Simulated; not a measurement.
## Single-point calculation of AlNi3 (part 2 of 2)

AlNi3 (P6₃/mmc, 8 atoms in the cell); DFT r2SCAN, scalar-relativistic, plane waves, PAW, spin-polarised; cutoff 500 eV, 12×12×8 k-mesh, Gaussian smearing of 0.15 eV, collinear spins. The structure derives from a Materials Project entry.

Output, continued
```
  k-point 0 ↑: bands = ["-90.2083", "-90.1850", "-90.1850", "-90.1823", "-90.1723", "-90.1723", "-49.2032", "-49.2001", "-49.1821", "-49.1821", "-49.1651", "-49.1651", "-49.1626", "-49.1436", "-49.1436", "-49.1322", "-49.0742", "-49.0618", "-49.0618", "-49.0354", "-49.0348", "-49.0348", "-49.0324", "-49.0324", "5.4326", "10.4113", "11.9923", "11.9923", "12.0820", "12.2978", "12.3178", "12.4618", "12.4618", "12.9151", "12.9151", "13.2773", "13.2773", "13.9226", "14.0410", "14.3515", "14.3515", "14.3862", "14.4994", "14.6838", "14.6838", "15.1052", "15.1052", "15.2752", "15.2752", "15.4664", "15.4664", "15.5422", "15.5422", "15.9047", "16.3702", "16.5128", "16.5584", "17.2591", "17.2591", "17.3736", "18.4996", "18.4996", "20.5410", "23.0603", "24.2930", "24.2930", "24.3374", "24.3374", "25.6129", "25.6129"]
  k-point 1 ↑: bands = ["-90.2073", "-90.1845", "-90.1845", "-90.1833", "-90.1727", "-90.1727", "-49.2014", "-49.1997", "-49.1898", "-49.1898", "-49.1696", "-49.1696", "-49.1596", "-49.1320", "-49.1320", "-49.1300", "-49.0764", "-49.0610", "-49.0610", "-49.0408", "-49.0348", "-49.0348", "-49.0326", "-49.0326", "5.5885", "10.3015", "12.0040", "12.0589", "12.0589", "12.1841", "12.2505", "12.4465", "12.4465", "12.9681", "12.9681", "13.3134", "13.3134", "13.6661", "14.2747", "14.4533", "14.4983", "14.5013", "14.5013", "14.6474", "14.6474", "15.0785", "15.0785", "15.1943", "15.1943", "15.4808", "15.4808", "15.5857", "15.5857", "15.8196", "16.3571", "16.4731", "16.5082", "17.1386", "17.1386", "17.3858", "18.4016", "18.4016", "21.3089", "22.6264", "23.2905", "23.2905", "23.5585", "23.5585", "24.8179", "26.8364"]
  k-point 2 ↑: bands = ["-90.2045", "-90.1861", "-90.1831", "-90.1831", "-90.1741", "-90.1741", "-49.2000", "-49.2000", "-49.1987", "-49.1979", "-49.1804", "-49.1804", "-49.1490", "-49.1237", "-49.1107", "-49.1107", "-49.0827", "-49.0604", "-49.0604", "-49.0560", "-49.0350", "-49.0350", "-49.0333", "-49.0333", "6.0499", "9.8434", "11.4626", "11.8770", "12.2099", "12.2099", "12.4191", "12.4191", "12.6359", "13.1200", "13.1200", "13.4350", "13.4350", "13.5575", "14.0238", "14.5722", "14.5722", "14.6490", "14.8970", "14.8970", "14.9500", "15.0067", "15.0067", "15.0536", "15.0536", "15.5262", "15.5262", "15.6075", "15.6075", "15.7137", "16.1470", "16.4161", "16.4952", "16.8113", "16.8113", "17.3127", "18.0745", "18.0745", "21.9124", "22.1723", "22.1723", "22.4734", "22.4734", "22.8921", "23.7432", "28.4247"]
  k-point 94 ↓: bands = ["-90.7169", "-90.7169", "-90.7141", "-90.7141", "-90.7074", "-90.7074", "-49.7018", "-49.7018", "-49.6948", "-49.6948", "-49.6844", "-49.6844", "-49.6288", "-49.6288", "-49.6203", "-49.6203", "-49.6048", "-49.6048", "-49.6012", "-49.6012", "-49.5839", "-49.5839", "-49.5703", "-49.5703", "9.6702", "9.6702", "10.1808", "10.1808", "11.0434", "11.0434", "12.5884", "12.5884", "13.0666", "13.0666", "13.1501", "13.1501", "13.2201", "13.2201", "13.4101", "13.4101", "13.7806", "13.7806", "14.1444", "14.1444", "14.2391", "14.2391", "14.7499", "14.7499", "14.7631", "14.7631", "15.2578", "15.2578", "15.3059", "15.3059", "15.5734", "15.5734", "15.6349", "15.6349", "15.8892", "15.8892", "19.8810", "19.8810", "21.3516", "21.3516", "23.2760", "23.2760", "27.2427", "27.2427", "27.8298", "27.8298"]
--- Löwdin populations: 8 sites ---
  site symbol       q [e]    m [muB]
     0     Al      3.6471     0.0712
     1     Al      3.6471     0.0712
     2     Ni     17.6078    -0.3069
     3     Ni     17.6078    -0.3069
     4     Ni     17.6078    -0.3069
     5     Ni     17.6078    -0.3069
     6     Ni     17.6078    -0.3069
     7     Ni     17.6078    -0.3069
  spilling = 0.009289 (of n_electrons = 114.000000)
```

File populations.tsv
```
# site	symbol	l	j	q_up	q_dn
# orbitals = lowdin
# n_electrons = 114.000000
# spilling = 0.009289
0	Al	0_3S	-	0.573119	0.562610
0	Al	1_3P	-	1.286047	1.225371
1	Al	0_3S	-	0.573119	0.562610
1	Al	1_3P	-	1.286047	1.225371
2	Ni	0_3S	-	0.993787	0.993663
2	Ni	0_4S	-	0.362377	0.352154
2	Ni	1_3P	-	2.997510	2.997347
2	Ni	2_3D	-	4.296790	4.614174
3	Ni	0_3S	-	0.993787	0.993663
3	Ni	0_4S	-	0.362377	0.352154
3	Ni	1_3P	-	2.997510	2.997347
3	Ni	2_3D	-	4.296790	4.614174
4	Ni	0_3S	-	0.993787	0.993663
4	Ni	0_4S	-	0.362377	0.352154
4	Ni	1_3P	-	2.997510	2.997347
4	Ni	2_3D	-	4.296790	4.614174
5	Ni	0_3S	-	0.993787	0.993663
5	Ni	0_4S	-	0.362377	0.352154
5	Ni	1_3P	-	2.997510	2.997347
5	Ni	2_3D	-	4.296790	4.614174
6	Ni	0_3S	-	0.993787	0.993663
6	Ni	0_4S	-	0.362377	0.352154
6	Ni	1_3P	-	2.997510	2.997347
6	Ni	2_3D	-	4.296790	4.614174
7	Ni	0_3S	-	0.993787	0.993663
7	Ni	0_4S	-	0.362377	0.352154
7	Ni	1_3P	-	2.997510	2.997347
7	Ni	2_3D	-	4.296790	4.614174
```

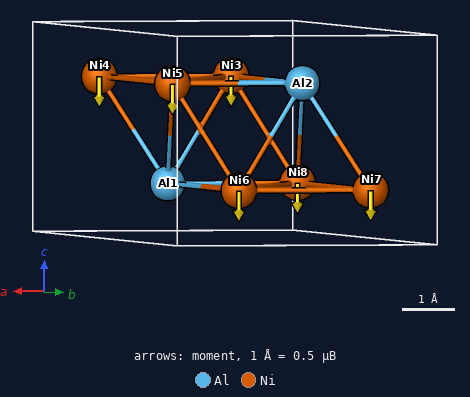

Figure 1. Magnetic moments of the sites as yellow arrows (ball-and-stick view of the cell of the calculation, seen at an oblique angle; atoms are numbered from 1 in the order of the input); small moments hardly show. The run is collinear, so the axis drawn is arbitrary. Site moments: all 6 Ni atoms (−0.31 μB). They are counted near the atoms and needn't add up to the moment of the cell.

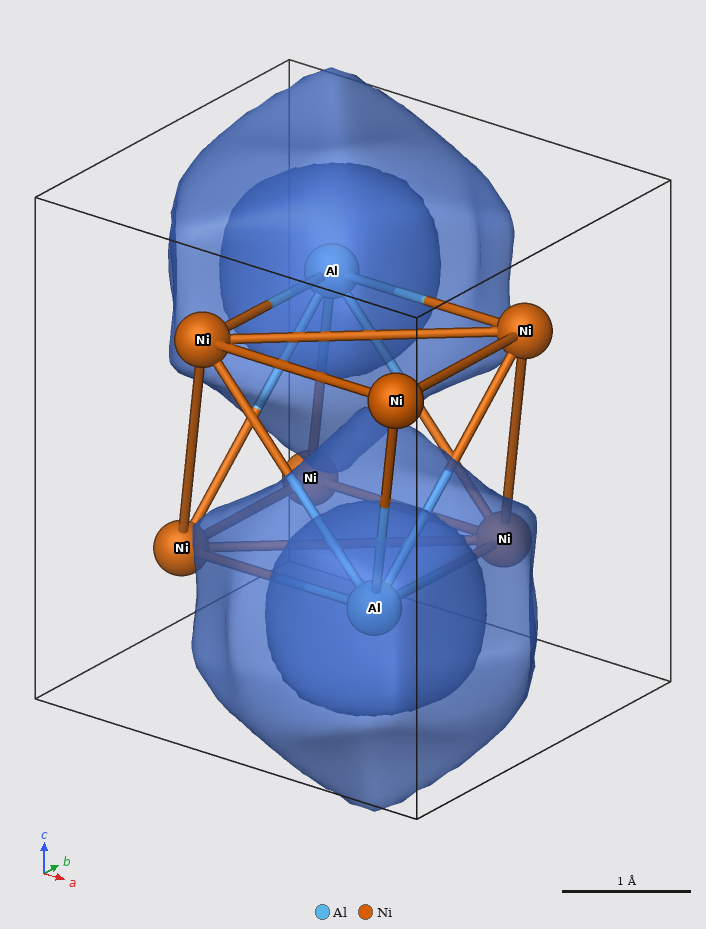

Figure 2. Isosurface of the ELF at 0.4 (blue), seen slightly off an axis. Only the valence region is drawn (cores and ρ < 0.01 e/Å³ removed). Sticks mark near contacts. The outline is the cell set on symmetry axes. Values along the shortest contacts: Ni–Ni (2.47 Å): the ELF is about 0.25 at the midpoint; no localised pair between them. Al–Ni (2.50 Å): the ELF is about 0.40 at the midpoint, which marks metallic bonding. The fields are those of the smooth PAW valence density.

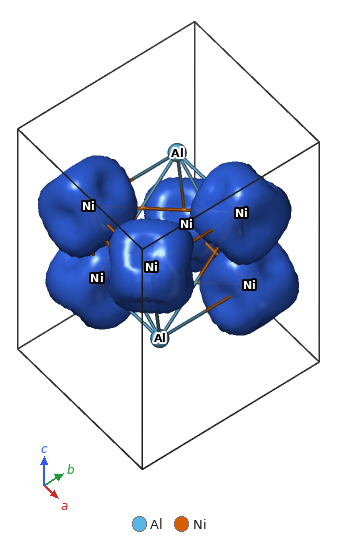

Figure 3. Isosurfaces of the spin density at +0.02 (red) and −0.02 e/Å³ (blue), seen at an oblique angle. Sticks mark near contacts. The outline is the cell set on symmetry axes. The cell of the calculation (8 atoms) carries 1.6 μB net. Only one sign reaches the isovalue.

The run was set up as follows.

Input
```yaml
crystal:
  lattice:
    - [5.010076061, 0.0, 0.0]
    - [-2.5050380305, 4.3388531437, 0.0]
    - [0.0, 0.0, 4.0407723885]
  atoms:
    - { symbol: Al, position: [0.6666666667, 0.3333333333, 0.25] }
    - { symbol: Al, position: [0.3333333333, 0.6666666667, 0.75] }
    - { symbol: Ni, position: [0.3286707132, 0.1643353566, 0.75], spin: -0.36 }
    - { symbol: Ni, position: [0.8356646434, 0.1643353566, 0.75], spin: -0.36 }
    - { symbol: Ni, position: [0.8356646434, 0.6713292868, 0.75], spin: -0.36 }
    - { symbol: Ni, position: [0.6713292868, 0.8356646434, 0.25], spin: -0.36 }
    - { symbol: Ni, position: [0.1643353566, 0.8356646434, 0.25], spin: -0.36 }
    - { symbol: Ni, position: [0.1643353566, 0.3286707132, 0.25], spin: -0.36 }
basis:
  ecutwfc: 500
kpoints:
  mp_grid: { grid: [12, 12, 8] }
hamiltonian:
  xc: r2scan
scf:
  occupations: { method: gaussian, width: 0.15 }
output:
  forces: true
  stress: true
  eigenvalues: true
  populations: true
  write_density: true
  write_potential: true
  elf: true
  volumetric_format: npy
magnetization:
  spin_polarized: true
```

Launched with:
```bash
dft run input.yaml --threads 2 --pin off --max-ram 5120MiB --backend cpu --events-out ev --progress --plain --runs-dir out
```

Key numbers

```tsv
quantity	value
outcome	converged
space group (tolerance 0.01 Å)	P6₃/mmc (194)
electrons treated	114
free energy	−36155.8372 eV
Fermi energy	16.321 eV
gap on the k-point mesh	none (metallic)
net moment of the cell	−1.60 μB
integrated absolute moment	2.26 μB
pressure	0.01 GPa
largest force (length of the vector)	0.005 eV/Å
hardware	2 threads of Arm Neoverse V2, 24 GiB of memory available, shared host
wall time	2.6 min (CPU time 5.2 min)
peak memory	1.3 GiB
```

Remarks

The electronic state found may not be the lowest one. Warnings of the run: the state was not tested for a lower one.
